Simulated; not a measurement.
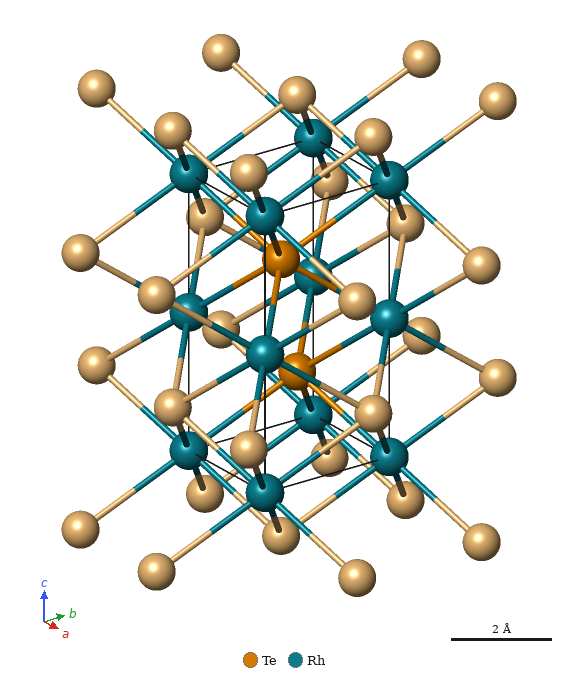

Drawn in the ball-and-stick manner and seen slightly off an axis. The conventional unit cell is outlined; an atom on or near a face, edge or corner is repeated at each equivalent position. Bonds that leave the box are completed with the atoms at their other ends, in fainter colours.

TeRh, nickel arsenide (NiAs) type, space group P6_3/mmc (No. 194), a = 4.062 Å, b = 4.062 Å, c = 5.696 Å, α = 90.00°, β = 90.00°, γ = 120.00°. Origin of the cell: a structure as deposited in the Crystallography Open Database. Earlier steps of the study may have refined or changed the cell and positions. The program was used for an electronic-structure calculation on it.

This one geometry was computed with an electronic-structure code (DFT, plane waves, PAW) at four levels of theory: PBE, PBEsol, PBE with spin-orbit coupling and r2SCAN.

Question: Which level gives the highest pressure at this volume, and what does that say about its equilibrium volume?

Answer: Highest: PBE (0.0 GPa) and PBE with spin-orbit coupling (0.2 GPa), which points to the largest equilibrium volume. Lowest, with the smallest volume: PBEsol (-5.7 GPa). Levels within 0.5 GPa of each other can't be told apart.

Question: How does the band gap change with the level of theory?

Answer: All levels give a metal.

Question: Collect the results in a table.

Answer:
| level | cutoff (eV) | k-mesh of the run's cell | gap (eV) | pressure (GPa) |
| --- | --- | --- | --- | --- |
| PBE | 420 | 12×12×8 | metal | 0.0 |
| PBEsol | 420 | 12×12×8 | metal | -5.7 |
| PBE with spin-orbit coupling | 420 | 12×12×8 | metal | 0.2 |
| r2SCAN | 500 | 12×12×8 | metal | -2.3 |

Gaps are taken on the k-mesh or band path of each run.

Wall time of the runs with 4 atoms in the input: PBEsol single point, 79 s; PBE single point, 79 s; r2SCAN single point, 2.5 min; PBE single point with spin-orbit coupling, 4.7 min. They ran on one thread of Arm Neoverse V2. Launch command: `dft run input.yaml --threads 1 --pin off --max-ram 2560MiB --backend cpu --events-out ev --progress --plain --runs-dir out`. This isn't a like-for-like benchmark. The hosts were shared with other jobs. The program was a development build.
